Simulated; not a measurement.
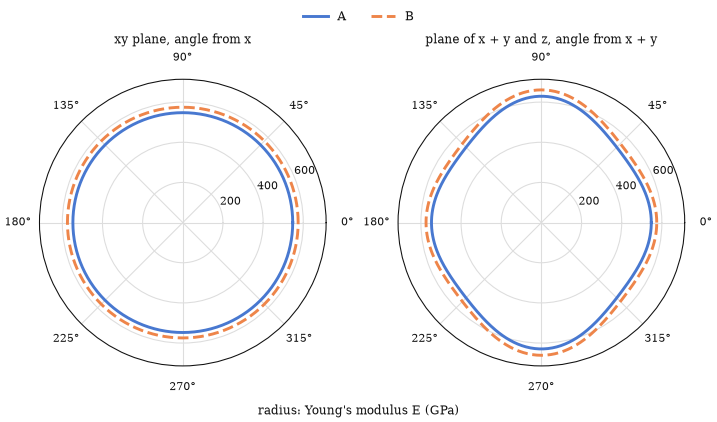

The figure compares two calculations of the directional Young's modulus. The first is for Ru, space group P6_3/mmc (No. 194).

Structure:
```xyz
2
Lattice="2.6711 0.0000 0.0000 -1.3355 2.3132 0.0000 0.0000 0.0000 4.2232" Properties=species:S:1:pos:R:3 pbc="T T T"
Ru    0.0000    1.5422    1.0558
Ru    1.3355    0.7711    3.1674
```

How it was computed, with an electronic-structure code: elastic stress-strain coefficients at zero temperature from small strains of the given cell, Voigt order xx yy zz yz xz xy, Cartesian axes of the cell vectors; plane waves with PAW datasets, Γ-centred k mesh. Level: PBEsol, no spin polarisation.

```
         setting        value
     wave cutoff       420 eV
          k mesh     18×18×10
     occupations  Fermi–Dirac
  smearing width      0.15 eV
            ions      relaxed
strain amplitude        0.005
```

In the second, the cell is expanded by 1.4 % in volume, to 13.23 Å³/atom, with its shape relaxed.

Which of A and B is the second calculation, and what did the change do?

Answer. A. The bulk modulus falls from 382.1 to 358.5 GPa (−6.2 %), the shear modulus falls from 228.2 to 218.3 GPa (−4.3 %), the least Young's modulus over all directions falls from 550.4 to 525.1 GPa (−4.6 %) and the largest falls from 661.0 to 629.3 GPa (−4.8 %). The shift of the bulk modulus amounts to a pressure derivative K′ = −d ln K/d ln V of 4.71.

For both, limits of the calculation: metal sensitive to the k mesh.

Of two timed runs behind this (PBEsol elastic-constant; inputs of 2 atoms), the shorter needed 2.9 min of wall time and the longer 3 min, on one thread of AMD EPYC 9R45 (Zen 5). Launch command: `dft run input.yaml --threads 1 --pin off --max-ram 3072MiB --backend cpu --events-out ev --progress --plain --runs-dir out`. The hosts were shared, and the program was a development build.
